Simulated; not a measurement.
# Geometry relaxation of CuO (part 1 of 2)

System: CuO (4 atoms in the cell).
Method: DFT PBE, scalar-relativistic, plane waves, PAW, no spin polarisation.

The structure derives from an entry of the Crystallography Open Database. It belongs to a series of runs on one base structure; here: volume × 0.94, shape and atoms relaxed.

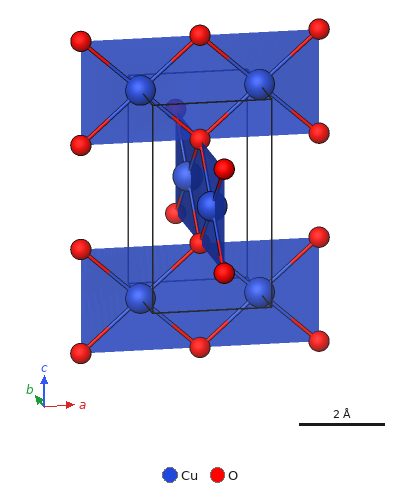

Figure 1. The structure as given in the input (polyhedral view of the cell of the calculation, seen slightly off an axis; polyhedra are completed across the faces of the cell). An atom can appear more than once, as a periodic image.

The input:
```yaml
crystal:
  lattice:
    - [2.0302536578, -2.032558303, 0.1590085903]
    - [2.0302536578, 2.032558303, 0.1590085903]
    - [-0.398278025, 0.0, 5.0702114533]
  atoms:
    - { symbol: Cu, position: [0.0, 0.5, 0.0] }
    - { symbol: Cu, position: [0.5, 0.0, 0.5] }
    - { symbol: O, position: [0.5000687225, 0.4999312775, 0.25] }
    - { symbol: O, position: [0.4999312775, 0.5000687225, 0.75] }
basis:
  ecutwfc: 420
kpoints:
  mp_grid: { grid: [14, 14, 8] }
hamiltonian:
  xc: pbe
scf:
  occupations: { method: gaussian, width: 0.1 }
output:
  forces: true
  stress: true
  eigenvalues: true
  write_density: true
  write_potential: true
  elf: true
  volumetric_format: npy
relax:
  adjacent_minimum: "off"
  f_tol: 0.01
  max_steps: 30
  cell: { stress_tol: 0.1, fix: [volume] }
```

Machine: 1 thread of Intel Xeon @ 2.50GHz (Skylake/Cascade Lake), 189 GiB of memory available, shared host.

Run as:
```bash
dft run input.yaml --threads 1 --pin off --max-ram 2560MiB --backend cpu --events-out ev --progress --plain --runs-dir out
```

The program's output:
```
Engine: dft, x86_64-unknown-linux-gnu
Pseudopotentials: kind: paw
Pseudopotential: Cu, paw, valence charge 19, recommended cutoff 420 eV (normal), Cu.paw
Pseudopotential: O, paw, valence charge 6, recommended cutoff 420 eV (normal), O.paw
Functional definition: PBE
  parameter kappa = 0.804
  parameter beta = 0.06672455060314922
  exchange = pbe_x(kappa = kappa, mu = beta*pi^2/3)
  correlation = pbe_c(beta = beta)
Crystal: 4 atoms, lattice volume = 42.103 Å³
Basis set: ecut = 420 eV, 825 PW (Γ), exchange–correlation on 40×40×72 points (8 copies of the dense FFT grid, shifted against one another)
Bands: 30, of which v1, the nominal top of the filled ones, is band 25 counted from 1 (24 counted from 0)
Symmetry: 4 space group operations
Space group: C2/c (ITA 15), of the structure as read, at distance tolerance 3.5e-5 Å
k-points: 429 of 1568
Non-local potential: Cu, projectors of the file, l = 0: 3, l = 1: 2, l = 2: 3, l = 3: 1
Non-local potential: O, projectors of the file, l = 0: 2, l = 1: 2, l = 2: 1
PAW form: soft (Blöchl's): semilocal exchange-correlation on the pseudo side does not see the compensation charge
PAW one-centre angular grid: Cu, 590 points (default); XC on 64 Gauss nodes
PAW one-centre angular grid: O, 110 points (default); XC on 64 Gauss nodes
Initial density: superposition of atomic densities (neutral atoms: chi_scale 0, normalization atom), corrected by the library's trained network
Initial wavefunctions: pseudopotential atomic-orbital guess
Functional: x = pbe(κ = 0.804, μ = 0.2195149727645171), c = pbe(β = 0.06672455060314922)
SCF iter   1: F=—  HF=-14382.491864 eV  |F-HF|=—  |Δ(HF+E_count)|=         —  Δρ=5.27e-3  dr2=3.67e-3  ethr=1.77e-3  ⟨swp⟩=5.1  Hψ=44886  notcnv=0
preconditioner: auto → LDOS  [metal: Δε(μ)=0.000 eV  Ē_g=11.496 eV  σ=0.100 eV  W_gap=0.00  n_scr=16 (ndim 8)  ℏωp=33.4 eV  f_vac=0.034  D(μ)=2.54/eV (n_scr^D=28)  β→1.0]
SCF iter   2: F=—  HF=-14382.491784 eV  |F-HF|=—  |Δ(HF+E_count)|=   7.95e-5  Δρ=1.44e-3  dr2=3.70e-4  ethr=7.34e-6  ⟨swp⟩=2.0  Hψ=23132  notcnv=0
SCF iter   3: F=—  HF=-14382.491726 eV  |F-HF|=—  |Δ(HF+E_count)|=   5.85e-5  Δρ=4.65e-4  dr2=6.88e-5  ethr=7.41e-7  ⟨swp⟩=2.1  Hψ=19886  notcnv=0
SCF iter   4: F=—  HF=-14382.491601 eV  |F-HF|=—  |Δ(HF+E_count)|=   1.25e-4  Δρ=6.75e-4  dr2=1.12e-4  ethr=1.38e-7  ⟨swp⟩=2.0  Hψ=23465  notcnv=0
SCF iter   5: F=—  HF=-14382.491575 eV  |F-HF|=—  |Δ(HF+E_count)|=   2.53e-5  Δρ=2.18e-4  dr2=1.12e-5  ethr=1.38e-7  ⟨swp⟩=2.0  Hψ=16618  notcnv=0
SCF iter   6: F=—  HF=-14382.491573 eV  |F-HF|=—  |Δ(HF+E_count)|=   2.40e-6  Δρ=4.55e-5  dr2=5.21e-7  ethr=2.25e-8  ⟨swp⟩=2.0  Hψ=16416  notcnv=0
SCF iter   7: F=-14382.491573 eV  HF=-14382.491573 eV  |F-HF|=1.47e-8  |Δ(HF+E_count)|=   7.76e-8  Δρ=7.35e-6  dr2=1.46e-8  ethr=2.00e-10  ⟨swp⟩=9.1  Hψ=81489  notcnv=0
SCF 1 converged in 7 iterations: F = -14382.491573 eV  dr2 = 1.46e-8
  greatest PAW one-centre occupation: 1.000 electrons in one spin orbital (limit 2), on the Cu atom at site 1 (counted from 0), in its partial waves of l = 0
relax step   1: F+E_penalty+E_count = -14382.49157290 eV  Δ(F+E_penalty+E_count) = +0.000e0 eV  max|allowed force component| = 5.545e-5 eV/Å  Δτ_max = 0.0000 Å  P = +10.236 GPa  Ω = 42.103 Å³  fix = [volume]  reactions: volume +10.236 GPa  (7 SCF iters, dr2 threshold 1.00e-7 eV, accepted)
Basis set: ecut = 420 eV, 821 PW (Γ), exchange–correlation on 40×40×72 points (8 copies of the dense FFT grid, shifted against one another)
Initial density: handed on by an earlier stage of this run
Initial wavefunctions: those handed on with the density
iter 1 solved again at ethr=1.43e-7 eV; its pass at ethr=3.10e-3 eV (dr2=7.17e-5 eV) is discarded
SCF iter   1: F=—  HF=-14382.493839 eV  |F-HF|=—  |Δ(HF+E_count)|=         —  Δρ=6.41e-4  dr2=6.15e-5  ethr=1.43e-7  ⟨swp⟩=3.0  Hψ=65451  notcnv=0
preconditioner: auto → LDOS  [metal: Δε(μ)=0.000 eV  Ē_g=11.470 eV  σ=0.100 eV  W_gap=0.00  n_scr=16 (ndim 8)  ℏωp=33.4 eV  f_vac=0.034  D(μ)=2.56/eV (n_scr^D=28)  β→1.0]
SCF iter   2: F=—  HF=-14382.493717 eV  |F-HF|=—  |Δ(HF+E_count)|=   1.21e-4  Δρ=4.20e-4  dr2=4.13e-5  ethr=1.23e-7  ⟨swp⟩=2.0  Hψ=20197  notcnv=0
SCF iter   3: F=—  HF=-14382.493710 eV  |F-HF|=—  |Δ(HF+E_count)|=   7.51e-6  Δρ=1.49e-4  dr2=6.36e-6  ethr=8.27e-8  ⟨swp⟩=2.2  Hψ=21463  notcnv=0
SCF iter   4: F=—  HF=-14382.493708 eV  |F-HF|=—  |Δ(HF+E_count)|=   1.74e-6  Δρ=1.19e-4  dr2=4.30e-6  ethr=1.27e-8  ⟨swp⟩=2.0  Hψ=22207  notcnv=0
SCF iter   5: F=—  HF=-14382.493708 eV  |F-HF|=—  |Δ(HF+E_count)|=   5.60e-7  Δρ=6.54e-5  dr2=1.04e-6  ethr=8.61e-9  ⟨swp⟩=1.0  Hψ=12870  notcnv=0
SCF iter   6: F=-14382.493707 eV  HF=-14382.493707 eV  |F-HF|=5.62e-8  |Δ(HF+E_count)|=   1.22e-7  Δρ=1.63e-5  dr2=6.25e-8  ethr=8.00e-10  ⟨swp⟩=8.6  Hψ=83146  notcnv=0
SCF 2 converged in 6 iterations: F = -14382.493707 eV  dr2 = 6.25e-8
relax step   2: F+E_penalty+E_count = -14382.49370734 eV  Δ(F+E_penalty+E_count) = -2.134e-3 eV  max|allowed force component| = 2.104e-5 eV/Å  Δτ_max = 0.0000 Å  P = +9.879 GPa  Ω = 42.103 Å³  energy of the carried Pulay correction = -3.671e-5 eV  fix = [volume]  reactions: volume +9.879 GPa  (6 SCF iters, dr2 threshold 4.00e-7 eV, accepted)
iter 1 solved again at ethr=1.35e-7 eV; its pass at ethr=3.10e-3 eV (dr2=6.74e-5 eV) is discarded
SCF iter   1: F=—  HF=-14382.494471 eV  |F-HF|=—  |Δ(HF+E_count)|=         —  Δρ=6.14e-4  dr2=5.85e-5  ethr=1.35e-7  ⟨swp⟩=3.0  Hψ=65303  notcnv=0
preconditioner: auto → LDOS  [metal: Δε(μ)=0.000 eV  Ē_g=11.473 eV  σ=0.100 eV  W_gap=0.00  n_scr=16 (ndim 8)  ℏωp=33.4 eV  f_vac=0.034  D(μ)=2.56/eV (n_scr^D=28)  β→1.0]
SCF iter   2: F=—  HF=-14382.494347 eV  |F-HF|=—  |Δ(HF+E_count)|=   1.24e-4  Δρ=4.15e-4  dr2=4.07e-5  ethr=1.17e-7  ⟨swp⟩=2.0  Hψ=20197  notcnv=0
SCF iter   3: F=—  HF=-14382.494340 eV  |F-HF|=—  |Δ(HF+E_count)|=   7.42e-6  Δρ=1.46e-4  dr2=6.26e-6  ethr=8.15e-8  ⟨swp⟩=2.2  Hψ=21182  notcnv=0
SCF iter   4: F=—  HF=-14382.494338 eV  |F-HF|=—  |Δ(HF+E_count)|=   1.59e-6  Δρ=1.21e-4  dr2=4.41e-6  ethr=1.25e-8  ⟨swp⟩=2.0  Hψ=22028  notcnv=0
SCF iter   5: F=—  HF=-14382.494338 eV  |F-HF|=—  |Δ(HF+E_count)|=   5.83e-7  Δρ=6.50e-5  dr2=1.03e-6  ethr=8.81e-9  ⟨swp⟩=1.0  Hψ=12870  notcnv=0
SCF iter   6: F=-14382.494338 eV  HF=-14382.494338 eV  |F-HF|=5.50e-8  |Δ(HF+E_count)|=   1.23e-7  Δρ=1.61e-5  dr2=6.06e-8  ethr=8.00e-10  ⟨swp⟩=8.6  Hψ=83251  notcnv=0
SCF 3 converged in 6 iterations: F = -14382.494338 eV  dr2 = 6.06e-8
  greatest PAW one-centre occupation: 1.000 electrons in one spin orbital (limit 2), on the Cu atom at site 0 (counted from 0), in its partial waves of l = 0
relax step   3: F+E_penalty+E_count = -14382.49433764 eV  Δ(F+E_penalty+E_count) = -6.303e-4 eV  max|allowed force component| = 1.741e-5 eV/Å  Δτ_max = 0.0000 Å  P = +9.542 GPa  Ω = 42.103 Å³  energy of the carried Pulay correction = -7.118e-5 eV  fix = [volume]  reactions: volume +9.542 GPa  (6 SCF iters, dr2 threshold 4.00e-7 eV, accepted)
Initial wavefunctions: pseudopotential atomic-orbital guess (no wavefunctions were taken with the density)
iter 1 solved again at ethr=7.13e-8 eV; its pass at ethr=3.10e-3 eV (dr2=3.57e-5 eV) is discarded
SCF iter   1: F=—  HF=-14382.494552 eV  |F-HF|=—  |Δ(HF+E_count)|=         —  Δρ=1.83e-4  dr2=5.59e-7  ethr=7.13e-8  ⟨swp⟩=3.0  Hψ=78437  notcnv=0
preconditioner: auto → LDOS  [metal: Δε(μ)=0.000 eV  Ē_g=11.474 eV  σ=0.100 eV  W_gap=0.00  n_scr=16 (ndim 8)  ℏωp=33.4 eV  f_vac=0.034  D(μ)=2.56/eV (n_scr^D=28)  β→1.0]
SCF iter   2: F=—  HF=-14382.494535 eV  |F-HF|=—  |Δ(HF+E_count)|=   1.70e-5  Δρ=1.68e-5  dr2=6.59e-8  ethr=1.12e-9  ⟨swp⟩=2.0  Hψ=20421  notcnv=0
SCF iter   3: F=—  HF=-14382.494535 eV  |F-HF|=—  |Δ(HF+E_count)|=   8.68e-9  Δρ=2.33e-5  dr2=1.21e-7  ethr=1.32e-10  ⟨swp⟩=2.0  Hψ=23656  notcnv=0
SCF iter   4: F=—  HF=-14382.494535 eV  |F-HF|=—  |Δ(HF+E_count)|=   3.00e-8  Δρ=8.66e-6  dr2=1.88e-8  ethr=1.32e-10  ⟨swp⟩=2.0  Hψ=18747  notcnv=0
SCF iter   5: F=—  HF=-14382.494535 eV  |F-HF|=—  |Δ(HF+E_count)|=   2.21e-9  Δρ=3.77e-6  dr2=3.86e-9  ethr=3.76e-11  ⟨swp⟩=2.0  Hψ=17371  notcnv=0
SCF iter   6: F=-14382.494535 eV  HF=-14382.494535 eV  |F-HF|=5.46e-12  |Δ(HF+E_count)|=  3.24e-10  Δρ=3.07e-7  dr2=2.11e-11  ethr=1.00e-12  ⟨swp⟩=5.0  Hψ=66483  notcnv=0
SCF 4 converged in 6 iterations: F = -14382.494535 eV  dr2 = 2.11e-11
relax step   4: F+E_penalty+E_count = -14382.49453462 eV  Δ(F+E_penalty+E_count) = -1.970e-4 eV  max|allowed force component| = 1.553e-5 eV/Å  Δτ_max = 0.0000 Å  P = +9.548 GPa  Ω = 42.103 Å³  fix = [volume]  reactions: volume +9.548 GPa  stress off target by 7.10e-2 GPa on what of the cell is left free  SCF on the basis re-selected at this cell (its energy is not comparable with the rows above)  (6 SCF iters)
```

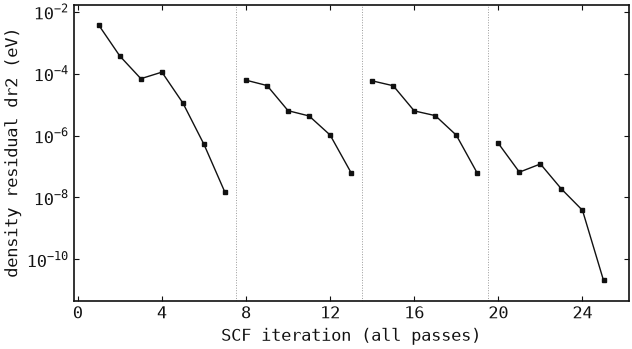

Figure 2. Convergence of the self-consistent field: density residual dr2 against the SCF iteration. The dotted lines part the SCF passes of the relaxation: geometry steps, rejected trials and re-solves on a re-selected basis. The passes take 7, 6, 6 and 6 iterations.

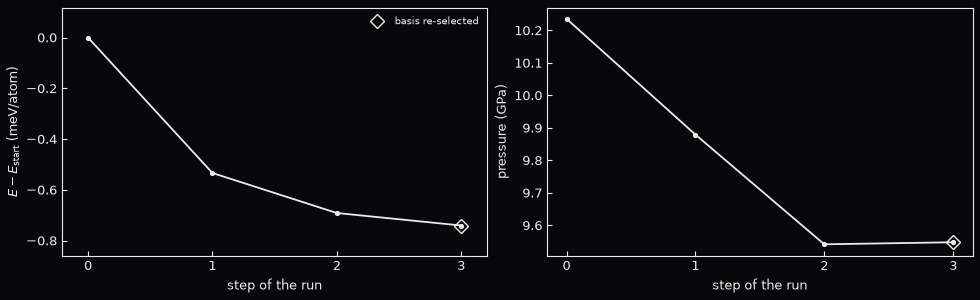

Figure 3. Progress of the relaxation, step by step (the first geometry is step 0 here and step 1 in the log).

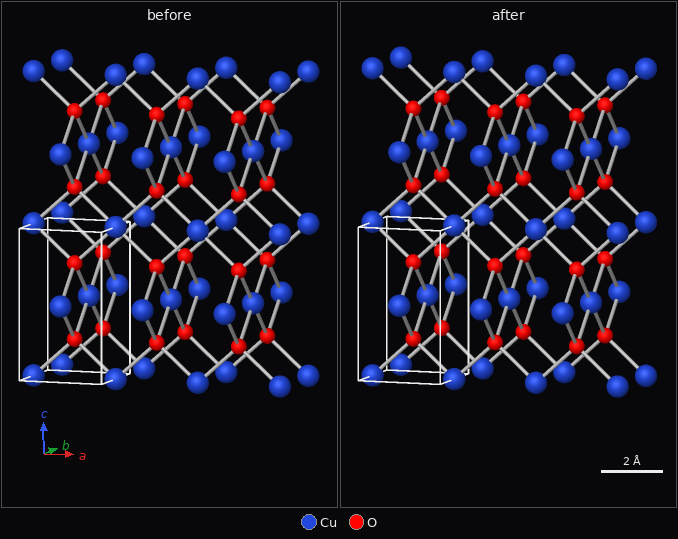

Figure 4. Before (left) and after (right) the relaxation, at one scale (ball-and-stick view of the cell of the calculation, repeated 3 × 2 × 2, seen slightly off an axis). After 2 geometry steps the energy has fallen by 0.7 meV per atom. Pressure: 10.24 GPa at the start and 9.55 GPa at the end. No atom moves by more than 0.005 Å relative to the cell. The drawn cell changes at constant volume: a = b 2.877 → 2.864 Å (−0.5 %), c 5.086 → 5.133 Å (+0.9 %). The space group, which depends on the tolerance, stays Cccm (No. 66). A last SCF at the same geometry on a re-selected plane-wave basis shifts the energy by next to nothing (0.0 meV per atom).
